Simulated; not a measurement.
Consider this structure.

```
Ru
1.0
     0.00000    2.41883   -0.91962
     0.00000   -1.92771   -1.82010
    -4.16326    0.00000    0.00000
Ru
2
Cartesian
  -3.1224 -0.5114 -1.4964
  -1.0408 0.9722 -1.1774
```

### Before looking at a picture, describe the arrangement of atoms.

The element is ruthenium. Strictly the space group is P2_1/m (No. 11, within 0.01 Å). It is a distorted form of a primitive hexagonal structure, space group P6_3/mmc (No. 194) within 0.45 Å: hexagonal close-packed (Mg type). The cell holds two atoms. Each Ru has twelve Ru in a distorted anticuboctahedral arrangement at 2.58 to 2.78 Å. The bonds build a three-dimensional framework.

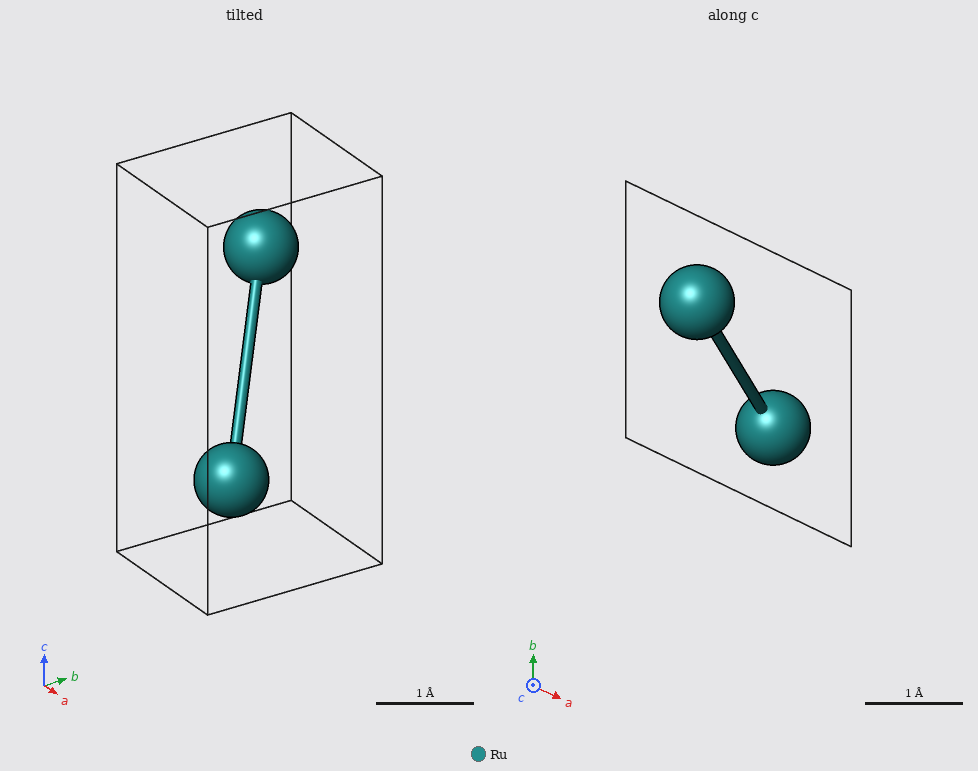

The crystal in a ball-and-stick representation, seen slightly off an axis and along the c axis. The unit cell is drawn as a box.

The starting point was a structure based on an entry of the Materials Project. The cell was then strained or its atoms displaced on purpose. It went into a calculation with the program.

At this level of theory the cell isn't at rest (compressed, at 20 GPa), so its distances can differ from those at equilibrium, the more so the softer the solid.

Cost: the r2SCAN single point behind this (2 atoms in its input) took 4.2 s on 8 threads of Arm Neoverse V2, with a peak memory of 0.58 GiB. Command: `dft run input.yaml --threads 8 --pin off --max-ram 20480MiB --backend cpu --events-out ev --progress --plain --runs-dir out`. The host was shared, so the time is rough. The program was a development build.
